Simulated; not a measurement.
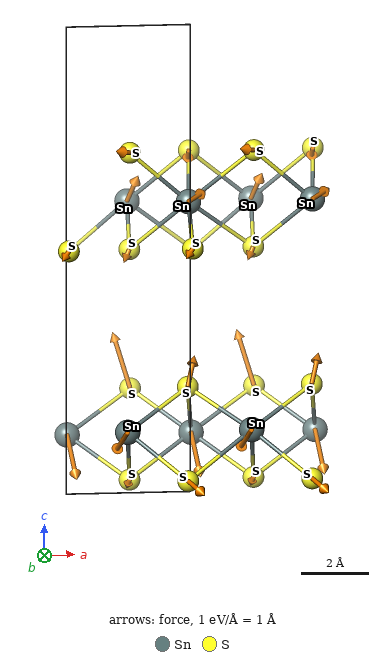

Starting geometry of crystalline SnS₂ (set up in P1) (coarse preliminary run) with the computed forces as orange arrows. A ball-and-stick model of the cell of the calculation, repeated 2 × 1 × 1 with one cell outlined, seen along the b axis.

The calculation used an electronic-structure code, DFT PBE, scalar-relativistic, plane waves, PAW. Settings: plane-wave cutoff 420 eV; k-point mesh 4 × 2 × 1; occupations gaussian; smearing width 0.1 eV; no spin polarisation; cell and atoms relaxed; force threshold 0.025 eV/Å; at most 60 steps.

Is this structure relaxed? If not, where do the atoms go?

It isn't relaxed: the largest force vector, on a Sn atom, is 1.95 eV/Å. The final displacements follow the starting forces only in part (cosine between the two patterns 0.73). After 2 accepted moves (3 points after the start) the energy has fallen by 0.530 eV per cell of the calculation. Largest force component: 1.7 eV/Å at the start, 0.015 eV/Å at the end. Pressure: 1.44 GPa at the start and 0.07 GPa at the end. The SCF was repeated once at an unchanged geometry on a basis and grid sized afresh for the cell, which shifted the energy by 1.4 meV per cell of the calculation at most. The largest move relative to the cell is that of an S atom, 0.13 Å roughly along [1 −1 0]. By element the largest moves are S 0.13 Å, Sn 0.11 Å. The volume changes by +1.8 %, with a 3.730 → 3.713 Å (−0.4 %), b 6.445 → 6.400 Å (−0.7 %), c 14.043 → 14.453 Å (+2.9 %), α 90.4° → 89.8°, β 88.8° → 89.4°, γ 88.6° → 90.1°. Some distances before and after: S–Sn 2.443 → 2.602 Å, S–Sn 2.462 → 2.593 Å, S–Sn 2.479 → 2.603 Å, S–Sn 2.517 → 2.600 Å. Among the angles between lasting bonds that change: S–Sn–S 82.0° → 89.2°, Sn–S–Sn 97.9° → 90.8°, S–Sn–S 173.0° → 179.9°. The space group stays P1 (No. 1).

Cost: the PBE cell relaxation behind this (12 atoms in its input) needed 40 s of wall time on one thread of Intel Xeon at 2.7 GHz, with a peak memory of 0.55 GiB. Command: `dft run input.yaml --threads 1 --pin off --max-ram 2560MiB --backend cpu --events-out ev --progress --plain --runs-dir out`. The host was shared, and the program was a development build.
